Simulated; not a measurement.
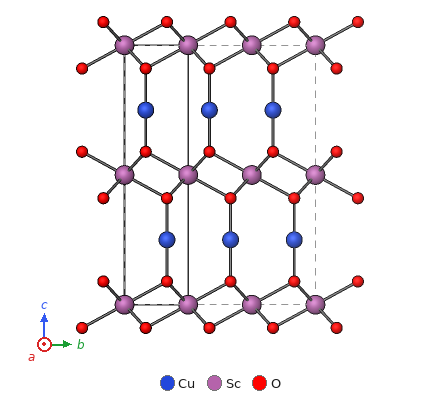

ScCuO$_{2}$ (P6_3/mmc, No. 194): the end point of a relaxation with the program, DFT, PAW plane waves, r2scan.

Space group P6_3/mmc (No. 194). a = 3.220 Å, b = 3.220 Å, c = 11.369 Å, α = 90.00°, β = 90.00°, γ = 120.00°
```csv
atom,site,symmetry,x,y,z
Cu,2c,-6m2,0.3333,0.6667,0.2500
Sc,2a,-3m.,0.0000,0.0000,0.0000
O,4f,3m.,0.3333,0.6667,0.0895
```

What will a dark-field STEM-like image along [100] show? Simulated incoherent Z contrast: every atom adds Z^1.7 spread by a probe of 0.95 Å full width; channelling and multiple scattering are left out. The probe carries 25 % of its weight in a tail 2.5 times as wide.

The columns repeat on a rectangular net of 2.79 × 11.37 Å (plane group p2mg). The brightest columns hold 1 Cu per repeat; in falling brightness follow 1 Sc (about 55 %), 1 O (about 10 %). Brightness is counted from the darkest point of the image. The closest visible columns (Sc and O) are 1.38 Å apart in projection. Along the beam the structure repeats every 3.22 Å (by the cell; the image doesn't show it).

```
column  atoms along the beam per repeat  peak brightness
    Cu                             1 Cu            100 %
    Sc                             1 Sc             55 %
     O                              1 O             10 %
```

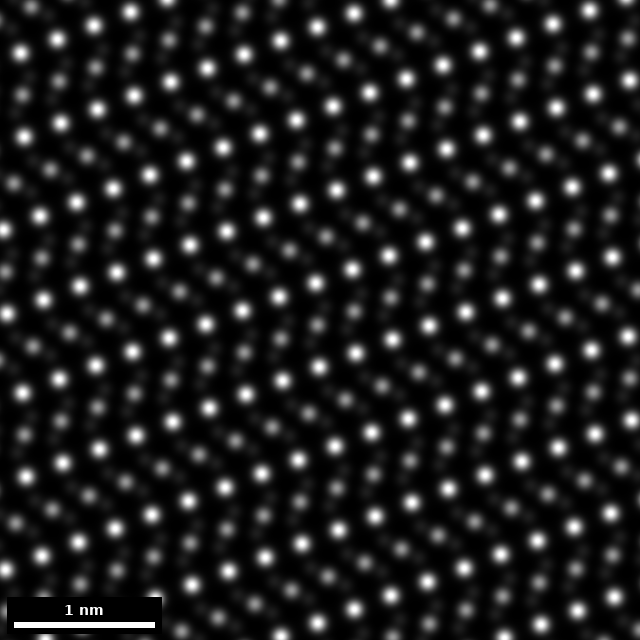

The simulated image.

Time and hardware: the run behind this (8 atoms in its input) took 67 s (wall time) on 2 threads of Arm Neoverse V1, with a peak memory of 0.74 GiB. The command was `dft run input.yaml --threads 2 --pin off --max-ram 3584MiB --backend cpu --events-out ev --progress --plain --runs-dir out`. The host was shared, so the time is rough. The program was a development build.
